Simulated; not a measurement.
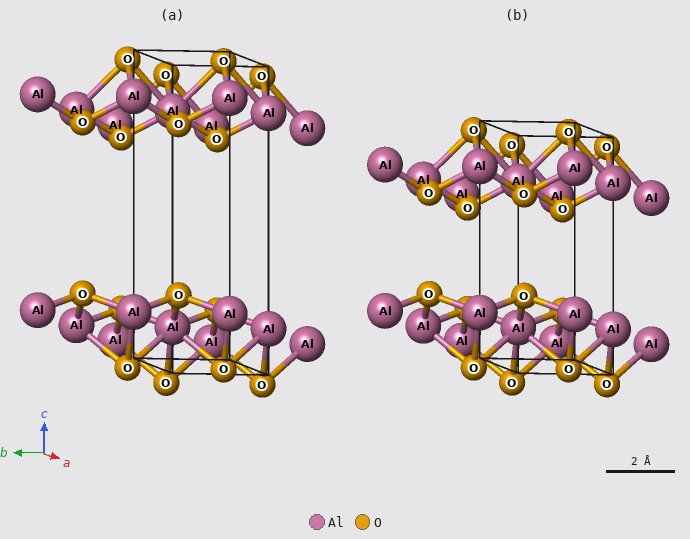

The structure of crystalline Al2O3 (set up in P-6m2) before (left) and after (right) a relaxation, at one scale.

A ball-and-stick model of the cell of the calculation, repeated 2 × 2 × 1 with one cell outlined, seen from a free direction.

The run lets cell and atoms move.

Theory: Kohn-Sham DFT of a periodic cell, PBEsol with D3(BJ), built-in PAW.

Input file:
```yaml
crystal:
  lattice:
    - [2.8843249483, 0.0, 0.0]
    - [-1.4421624742, 2.497898678, 0.0]
    - [0.0, 0.0, 9.33675446]
  atoms:
    - { symbol: Al, position: [0.0, 0.0, 0.85000767] }
    - { symbol: Al, position: [0.0, 0.0, 0.14999233] }
    - { symbol: O, position: [0.3333333333, 0.6666666667, 0.77768308] }
    - { symbol: O, position: [0.6666666667, 0.3333333333, 0.0] }
    - { symbol: O, position: [0.3333333333, 0.6666666667, 0.22231692] }
hamiltonian:
  xc: pbesol
  pseudopotentials: { kind: paw }
  dispersion: d3bj
kpoints:
  mp_grid: { grid: [11, 11, 3] }
scf:
  occupations: { method: fermi_dirac, width: 0.05 }
output:
  forces: true
  stress: true
  eigenvalues: true
  write_density: true
  write_potential: true
  elf: true
  volumetric_format: npy
relax:
  f_tol: 0.01
  max_steps: 40
  cell: { stress_tol: 0.05 }
```

Command:
```bash
dft run input.yaml --threads 2 --pin off --max-ram 5632MiB --backend cpu --events-out ev --progress --plain --runs-dir out
```

Summarise the run.

Answer. The largest moves relative to the cell, 0.46 Å, are those of O atoms. By element the largest moves are O 0.46 Å, Al 0.30 Å. The drawn cell changes as follows: a = b 2.884 → 2.849 Å (−1.2 %), c 9.337 → 7.192 Å (−23.0 %); the volume changes by −24.9 %. Among the contacts that change: Al–O 2.176 → 2.147 Å, Al–O 1.797 → 1.780 Å. The space group stays P-6m2 (No. 187). Over 13 accepted moves (17 points after the start) the energy falls by 31.0 meV per atom. Largest force component: 0.14 eV/Å at the start, 0.00022 eV/Å at the end. The pressure goes from −4.34 to −0.01 GPa. The line search rejected the trial step at point 6 of the run, counted from 0. At 3 points the geometry stayed and the basis and grid were re-selected for the new cell (energy shift of 3.0 meV per atom at most each time).
